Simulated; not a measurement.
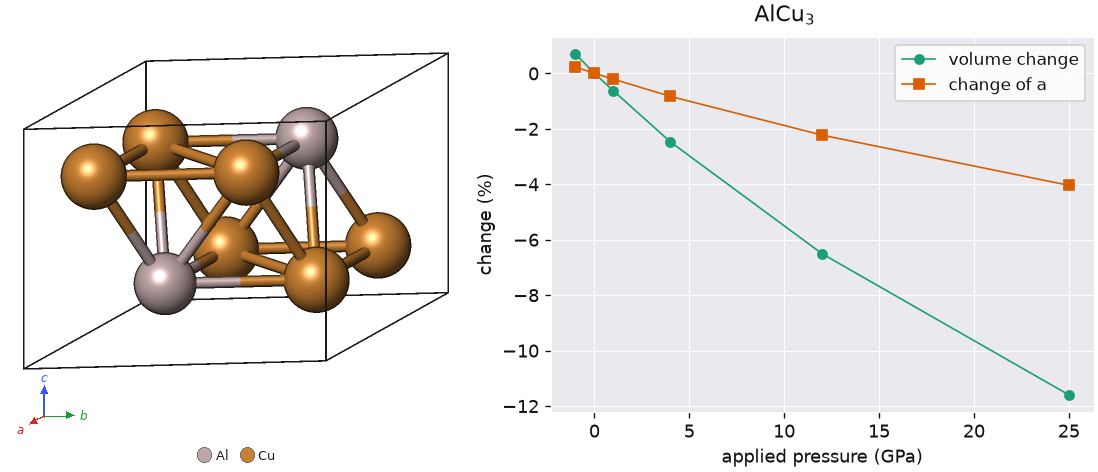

Method: volume, enthalpy and cell of a crystal along a series of hydrostatic pressures at zero temperature, keeping its symmetry; changes are against the given cell; the k mesh follows the cell and the gap; plane waves with PAW datasets, Γ-centred k mesh. Level: r2SCAN, no spin polarisation.

```csv
setting,value
wave cutoff,500 eV
occupations,Gaussian
k mesh at zero pressure,12×12×8
smearing width at zero pressure,0.1 eV
```

Starting cell:
```
CELL_PARAMETERS angstrom
5.15510 0.00000 0.00000
-2.57760 4.46450 0.00000
0.00000 0.00000 4.18870
ATOMIC_POSITIONS crystal
Al 0.66667 0.33333 0.25000
Al 0.33333 0.66667 0.75000
Cu 0.33090 0.16550 0.75000
Cu 0.83450 0.16550 0.75000
Cu 0.83450 0.66910 0.75000
Cu 0.66910 0.83450 0.25000
Cu 0.16550 0.83450 0.25000
Cu 0.16550 0.33090 0.25000
```

**Figure.** Volume change and change of a against applied pressure for AlCu₃, space group P6_3/mmc (No. 194). The conventional cell is drawn beside the plot.

The change of b equals the change of a.

The volume change falls from 0.70 % at applied pressure −1 GPa to −11.60 % at 25 GPa. The change of a falls from 0.23 % at applied pressure −1 GPa to −4.04 % at 25 GPa. The solid is metallic at every point.

Time and hardware: 6 timed runs behind this (inputs of 8 atoms) took 2 to 4.7 min of wall time each (median 4.1 min), on 2 threads of Intel Xeon at 2.5 GHz (Skylake/Cascade Lake) or virtual AMD Turin (Zen 5). Among them: r2SCAN cell relaxation, 2 min. The hosts were shared, so the times are rough. The program was a development build.
